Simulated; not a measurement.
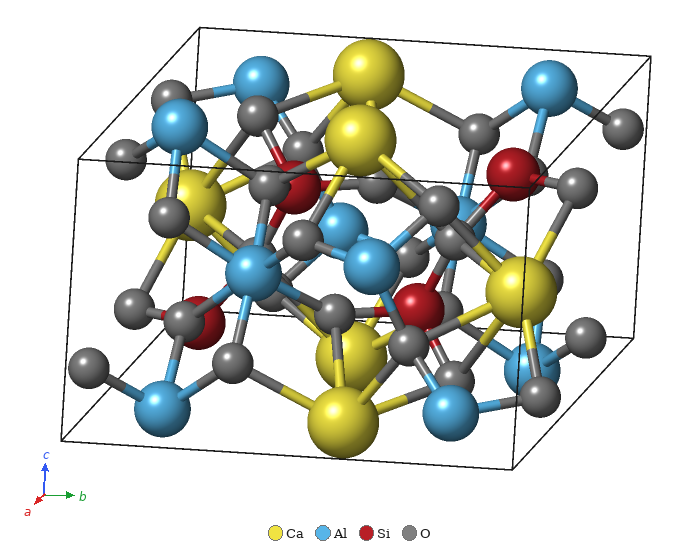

A ball-and-stick picture of a crystal structure, seen slightly off an axis. Atoms at the boundary of the conventional unit cell (the box) are drawn once for each face, edge or corner they touch.

The composition is CaAl₂SiO₆.

**What are the neighbours of Si?**

Each Si has four O in a distorted tetrahedral arrangement.

**How far does the bonding extend?**

The bonds build a three-dimensional framework.

The initial geometry was a structure listed in the Materials Project. Earlier steps of the study may have refined or changed the cell and positions. It was the input of a calculation with the program.

The run behind this (40 atoms in its input) took 1.8 min on one thread of Intel Xeon Platinum 8259CL (Skylake/Cascade Lake), with a peak memory of 1.2 GiB. The host was shared with other jobs. The program was a development build.
